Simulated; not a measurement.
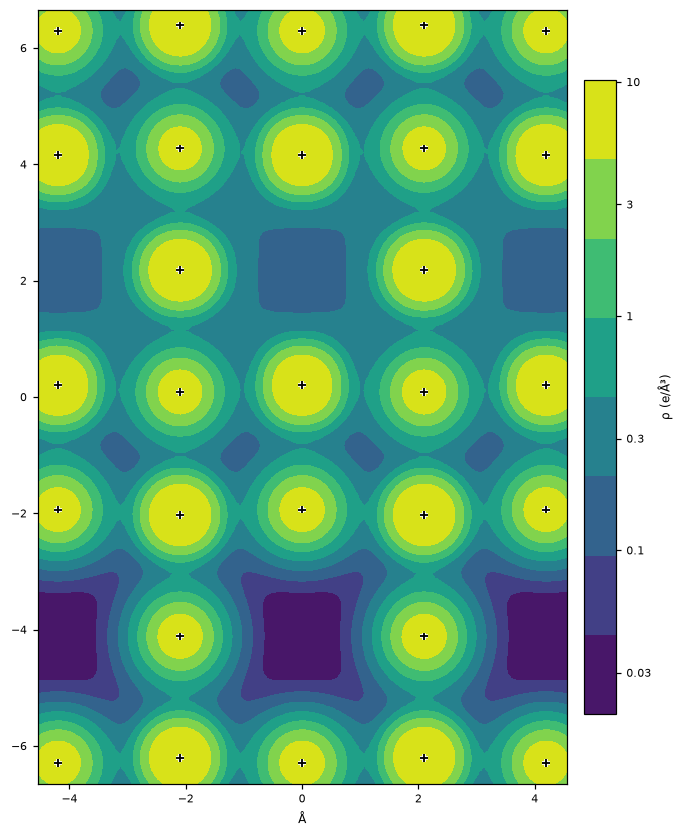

The valence charge density (pseudo) on a plane through atoms (crosses mark nuclei in the plane).

These are results of DFT, PBE, plane-wave PAW, default files, scalar-relativistic, not measurements.

Candidates:
A. TiO, a = 9.46 Å, b = 4.20 Å, c = 5.93 Å, α = 90.00°, β = 107.53°, γ = 90.00°. Space group C2/m; computed pressure about −6 GPa in this cell; the program warned that a starting moment wasn't kept; spin-polarised, but the moments vanished.
B. LiTaO3, a = 5.25 Å, b = 5.25 Å, c = 14.05 Å, α = 90.00°, β = 90.00°, γ = 120.00°. Space group R3c; computed pressure about −4 GPa in this cell.
C. SiMo3, a = 4.89 Å, b = 4.89 Å, c = 4.89 Å, α = 90.00°, β = 90.00°, γ = 90.00°. Space group Pm-3n; computed pressure about 2 GPa in this cell; computed without spin polarisation.

**Which system is this?**

Candidate A: TiO on the (101) plane of the conventional cell, which holds Ti and O. Ti–O (2.10 Å): ρ at the midpoint is about 0.46 e/Å³. Ti–O (2.12 Å): ρ at the midpoint is about 0.44 e/Å³.

Time and hardware: 3 timed runs behind this (inputs of 8 to 10 atoms) needed 15 s to 2 min of wall time each, on 1 to 4 threads of Intel Xeon 6975P-C (Granite Rapids). The hosts were shared with other jobs. The program was a development build.
